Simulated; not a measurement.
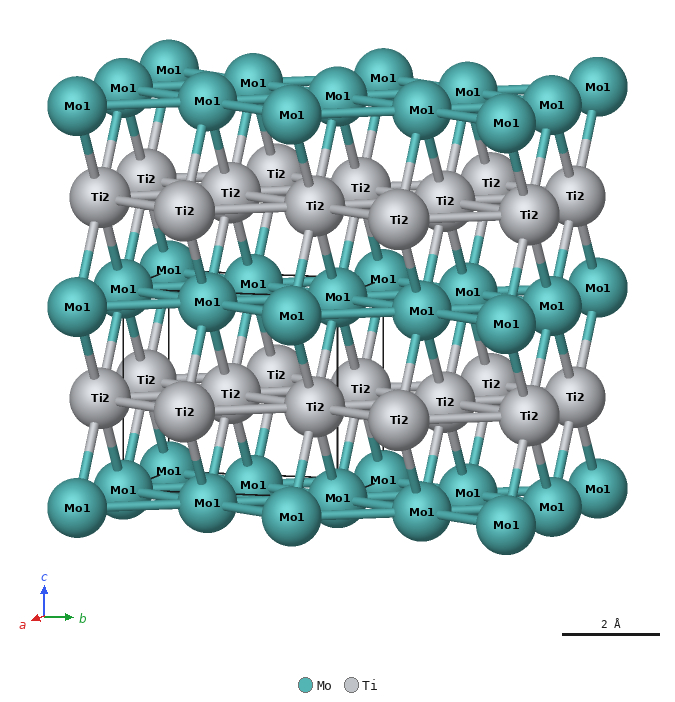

Figure 1. The structure (ball-and-stick view of the cell 2 times as large as that of the calculation, set on its symmetry axes, repeated 2 × 2 × 2, seen slightly off an axis; atoms are numbered from 1 in the order of the input).

**What a change does: single-point calculation on TiMo**

System: TiMo (Cmmm, 2 atoms in the cell).
Method of the first run: Kohn-Sham DFT of a periodic cell, LDA, built-in PAW, no spin polarisation.

The structure derives from a Materials Project entry. Text and figures count atoms from 1; the logs count them from 0 in places.

### The input, the first run
```yaml
crystal:
  lattice:
    - [1.5720346031, -2.3285213281, 0.0]
    - [1.5720346031, 2.3285213281, 0.0]
    - [0.0, 0.0, 4.1932722785]
  atoms:
    - { symbol: Mo, position: [0.0, 0.0, 0.0] }
    - { symbol: Ti, position: [0.5, 0.5, 0.5] }
hamiltonian:
  xc: lda
  pseudopotentials: { kind: paw }
kpoints:
  mp_grid: { grid: [10, 10, 6] }
scf:
  occupations: { method: fermi_dirac, width: 0.05 }
output:
  forces: true
  stress: true
  eigenvalues: true
```

Command:
```bash
dft run input.yaml --threads 2 --pin off --max-ram 5632MiB --backend cpu --events-out ev --progress --plain --runs-dir out
```

Hardware: 2 threads of Arm Neoverse V2, 112 GiB of memory available, shared host.

### Output, shortened to warnings, some set-up lines, iterations and results (the first run)
```
Basis set: ecut = 420 eV, 605 PW (Γ)
Symmetry: 8 space group operations
k-points: 124 of 600
Initial density: superposition of atomic densities (neutral atoms: chi_scale 0, normalization atom), corrected by the library's trained network
[...]
SCF iter   1: F=—  HF=-7293.400178 eV  |F-HF|=—  |Δ(HF+E_count)|=         —  Δρ=7.48e-3  dr2=1.17e-2  ethr=1.77e-3  ⟨swp⟩=4.9  Hψ=8994  notcnv=0
SCF iter   2: F=—  HF=-7293.399738 eV  |F-HF|=—  |Δ(HF+E_count)|=   4.40e-4  Δρ=4.68e-3  dr2=6.56e-3  ethr=4.48e-5  ⟨swp⟩=1.5  Hψ=3188  notcnv=0
SCF iter   3: F=—  HF=-7293.399054 eV  |F-HF|=—  |Δ(HF+E_count)|=   6.85e-4  Δρ=9.71e-4  dr2=4.50e-4  ethr=2.52e-5  ⟨swp⟩=2.1  Hψ=2579  notcnv=0
SCF iter   4: F=—  HF=-7293.398954 eV  |F-HF|=—  |Δ(HF+E_count)|=   9.92e-5  Δρ=1.72e-4  dr2=9.08e-6  ethr=1.73e-6  ⟨swp⟩=2.4  Hψ=3221  notcnv=0
SCF iter   5: F=—  HF=-7293.398953 eV  |F-HF|=—  |Δ(HF+E_count)|=   1.13e-6  Δρ=3.91e-5  dr2=2.64e-7  ethr=3.49e-8  ⟨swp⟩=2.5  Hψ=3027  notcnv=0
SCF iter   6: F=-7293.398953 eV  HF=-7293.398953 eV  |F-HF|=1.49e-8  |Δ(HF+E_count)|=   1.89e-9  Δρ=6.77e-6  dr2=2.01e-8  ethr=3.85e-10  ⟨swp⟩=4.7  Hψ=7408  notcnv=0
SCF 1 converged in 6 iterations: F = -7293.398953 eV  dr2 = 2.01e-8
SCF converged after 6 iterations
Free energy (F): -7293.398953 eV
Harris-Foulkes:  -7293.398953 eV  (|F-HF|=1.49e-8)
Internal energy: -7293.382516 eV  (E = F + TS)
E sigma→0 (E₀):  -7293.390735 eV
Entropy (-TS):   -0.016437 eV (-8.219 meV/atom)
Fermi energy:    17.716355 eV
--- Per-component energies (eV) ---
  E_band       = -189.744989
  E_kinetic    = 717.990092
  E_local      = -1544.985665  (includes V_loc(G=0)·N_el)
  E_nonlocal   = 161.006352
  E_hartree    = 574.277265
  E_xc         = -280.285967
  E_vxc        = -351.888736  (∫ρ·V_xc dr)
  E_paw        = -4089.236959  (= ΣΔE_a)
  E_vpaw       = -320.422449  (= ΣTr[D̂ρ^β])
  E_aug_tail   = 0.000141  (compensation charges beyond the density's cutoff)
  E_ewald      = -2832.946543
  E_core_change = 0.798767  (= ΣΔE_core)
  E_smearing   = -0.016437  (= −TS)
  E_closure    = 0.000000  (closes the sum)
  Σ components = -7293.398953   (vs F -7293.398953, Δ=0.00e0)
--- Forces (eV/Å), atoms counted from 1 ---
  atom   1  Mo     0.00000000     0.00000000     0.00000000
  atom   2  Ti    -0.00000000     0.00000000     0.00000000
  max |Σ_I F_I| component: 6.31e-30 eV/Å
--- Stress (GPa, compression-positive) ---
       -4.688819       0.000000       0.000000
        0.000000      -5.227026       0.000000
        0.000000       0.000000      -3.939036
  P = ⅓ Tr σ = -4.6183 GPa (-46.183 kbar)
```

The input of the second run differs as follows (lines with − go, lines with + come):
```diff
-  xc: lda
+  xc: r2scan
+  write_density: true
+  write_potential: true
+  elf: true
+  volumetric_format: npy
```

How does the second run compare with the first run?

The total energies belong to different methods, so their difference says nothing on which is more stable or more accurate. The pressure goes from −4.62 to 5.79 GPa. The functional changes from LDA to r2SCAN. The SCF takes 8 iterations against 6. The default cutoff goes from 420 to 500 eV with the change. The plane waves at Γ go from 605 to 779. On the same kind of shared host the second run took about 2.1 times as long.

### Output, shortened to warnings, some set-up lines, iterations and results (the second run)
```
Basis set: ecut = 500 eV, 779 PW (Γ), exchange–correlation on 96×96×128 points (64 copies of the dense FFT grid, shifted against one another)
Symmetry: 8 space group operations
k-points: 124 of 600
Initial density: superposition of atomic densities (neutral atoms: chi_scale 0, normalization atom), corrected by the library's trained network
[...]
SCF iter   1: F=—  HF=-7472.086475 eV  |F-HF|=—  |Δ(HF+E_count)|=         —  Δρ=1.96e-2  dr2=2.00e-1  dr2_τ=2.76e-2  ethr=1.77e-3  ⟨swp⟩=4.5  Hψ=8863  notcnv=0
SCF iter   2: F=—  HF=-7472.107133 eV  |F-HF|=—  |Δ(HF+E_count)|=   2.07e-2  Δρ=9.94e-3  dr2=4.27e-2  dr2_τ=1.03e-2  ethr=7.70e-4  ⟨swp⟩=2.0  Hψ=3552  notcnv=0  defer=1
SCF iter   3: F=—  HF=-7472.105718 eV  |F-HF|=—  |Δ(HF+E_count)|=   1.41e-3  Δρ=3.72e-3  dr2=6.46e-3  dr2_τ=4.85e-4  ethr=1.64e-4  ⟨swp⟩=2.2  Hψ=3152  notcnv=0  defer=1
SCF iter   4: F=—  HF=-7472.106001 eV  |F-HF|=—  |Δ(HF+E_count)|=   2.83e-4  Δρ=2.23e-3  dr2=2.54e-3  dr2_τ=2.44e-4  ethr=2.49e-5  ⟨swp⟩=2.0  Hψ=2682  notcnv=0  defer=1
SCF iter   5: F=—  HF=-7472.106004 eV  |F-HF|=—  |Δ(HF+E_count)|=   2.42e-6  Δρ=1.05e-3  dr2=3.73e-4  dr2_τ=8.42e-6  ethr=9.78e-6  ⟨swp⟩=1.1  Hψ=2126  notcnv=0  defer=1
SCF iter   6: F=—  HF=-7472.106044 eV  |F-HF|=—  |Δ(HF+E_count)|=   4.05e-5  Δρ=3.49e-4  dr2=4.58e-5  dr2_τ=1.05e-6  ethr=1.43e-6  ⟨swp⟩=1.6  Hψ=2215  notcnv=0  defer=1
SCF iter   7: F=—  HF=-7472.106051 eV  |F-HF|=—  |Δ(HF+E_count)|=   6.37e-6  Δρ=5.32e-5  dr2=8.05e-7  dr2_τ=1.74e-8  ethr=1.76e-7  ⟨swp⟩=2.0  Hψ=2390  notcnv=0  defer=1
SCF iter   8: F=-7472.106051 eV  HF=-7472.106051 eV  |F-HF|=3.22e-9  |Δ(HF+E_count)|=   1.85e-7  Δρ=5.36e-6  dr2=8.16e-9  dr2_τ=8.47e-10  ethr=3.85e-10  ⟨swp⟩=6.1  Hψ=12654  …
SCF 1 converged in 8 iterations: F = -7472.106051 eV  dr2 = 8.16e-9
SCF converged after 8 iterations
Free energy (F): -7472.106051 eV
Harris-Foulkes:  -7472.106051 eV  (|F-HF|=3.22e-9)
Internal energy: -7472.089831 eV  (E = F + TS)
E sigma→0 (E₀):  -7472.097941 eV
Entropy (-TS):   -0.016220 eV (-8.110 meV/atom)
Fermi energy:    17.987748 eV
--- Per-component energies (eV) ---
  E_band       = -210.891156
  E_kinetic    = 717.306187
  E_local      = -1530.558156  (includes V_loc(G=0)·N_el)
  E_nonlocal   = 150.962568
  E_hartree    = 571.191527
  E_xc         = -272.649151
  E_vxc        = -391.208186  (∫ρ·V_xc dr)
  E_paw        = -4274.921693  (= ΣΔE_a)
  E_vpaw       = -326.196827  (= ΣTr[D̂ρ^β])
  E_aug_tail   = 0.000090  (compensation charges beyond the density's cutoff)
  E_vtau       = 26.419795  (kinetic-family band-sum trace: ∫τ·v_τ [+ j·A + Jᵃ·Aᵃ] dr)
  E_ewald      = -2832.946543
  E_core_change = -0.474661  (= ΣΔE_core)
  E_smearing   = -0.016220  (= −TS)
  E_closure    = 0.000000  (closes the sum)
  Σ components = -7472.106051   (vs F -7472.106051, Δ=0.00e0)
--- Forces (eV/Å), atoms counted from 1 ---
  atom   1  Mo     0.00000000     0.00000000     0.00000000
  atom   2  Ti    -0.00000000     0.00000000     0.00000000
  max |Σ_I F_I| component: 6.31e-30 eV/Å
--- Stress (GPa, compression-positive) ---
        6.264705       0.000000       0.000000
        0.000000       4.767385       0.000000
        0.000000       0.000000       6.336038
  P = ⅓ Tr σ = 5.7894 GPa (57.894 kbar)
```

### The two runs side by side

| quantity | the first run | the second run |
| --- | --- | --- |
| outcome | converged | converged |
| free energy per atom (eV) | −3646.6995 | −3736.0530 |
| energy per atom, smearing taken to zero (eV) | −3646.6954 | −3736.0490 |
| gap on the mesh (eV) | 0.00 | 0.00 |
| pressure (GPa) | −4.62 | 5.79 |
| largest force (eV/Å) | 0.000 | 0.000 |
| SCF iterations | 6 | 8 |
| irreducible k-points | 124 | 124 |
| plane waves at Γ | 605 | 779 |
| wall time (shared host) | 2.4 s | 4.8 s |

For the second run: The cell is under a pressure of 5.8 GPa at this level, so it is not at its volume of zero pressure.
